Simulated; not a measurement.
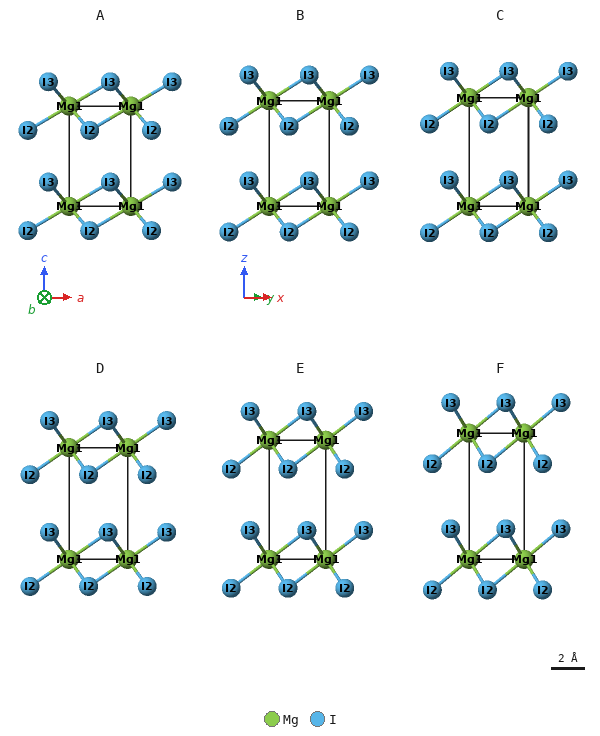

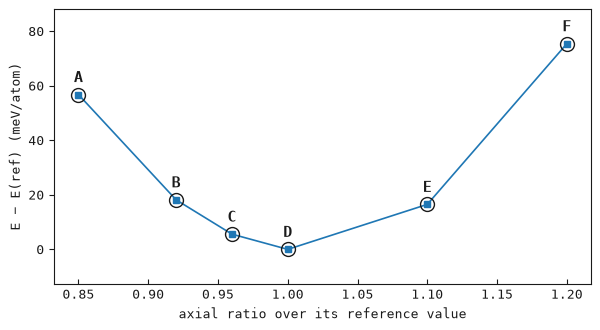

Crystalline MgI$_{2}$ (P-3m1): the ratio of the cell's length along z to its lengths across, counted as 1 for the reference, is changed at fixed volume (a c/a path), with the atoms kept at their fractional coordinates. x, y and z are the Cartesian axes of the input. The lettered frames are marked on the plot. Style: ball-and-stick. Shown: the cell of the calculation, along the b axis.

Method: DFT PBE+D3(BJ), scalar-relativistic, plane waves, PAW. (plane-wave cutoff 420 eV; k-point mesh 9 × 9 × 4; occupations gaussian; smearing width 0.05 eV; no spin polarisation). Energies (free energies at the smearing named) are counted from the cell as listed in its source, which wasn't relaxed.

### Read off the main features of the energy profile.

The lowest computed point lies at the relative ratio 1.00 (0.0 meV/atom). The end points stand at 56.8 meV/atom (0.85) and 75.4 meV/atom (1.20). The distortion keeps the space group P-3m1. At the relative ratio 1.20 the cell of the drawing goes a 4.154 → 3.909 Å, b 4.154 → 3.909 Å, c 6.862 → 7.749 Å.

The computed points:

```
axial ratio over its reference value  E − E(ref) (meV/atom)
                                0.85                   56.8
                                0.92                   18.2
                                0.96                    5.6
                                1.00                    0.0
                                1.10                   16.5
                                1.20                   75.4
```

Time and hardware: 6 of the runs behind this (PBE+D3(BJ) single point; inputs of 3 atoms) needed 9.2 to 15 s of wall time each (median 10 s), on one thread (processor not recorded). Launch command: `dft run input.yaml --threads 1 --pin off --max-ram 1228MiB --backend cpu --events-out ev --progress --plain --runs-dir out`. The program was a development build.
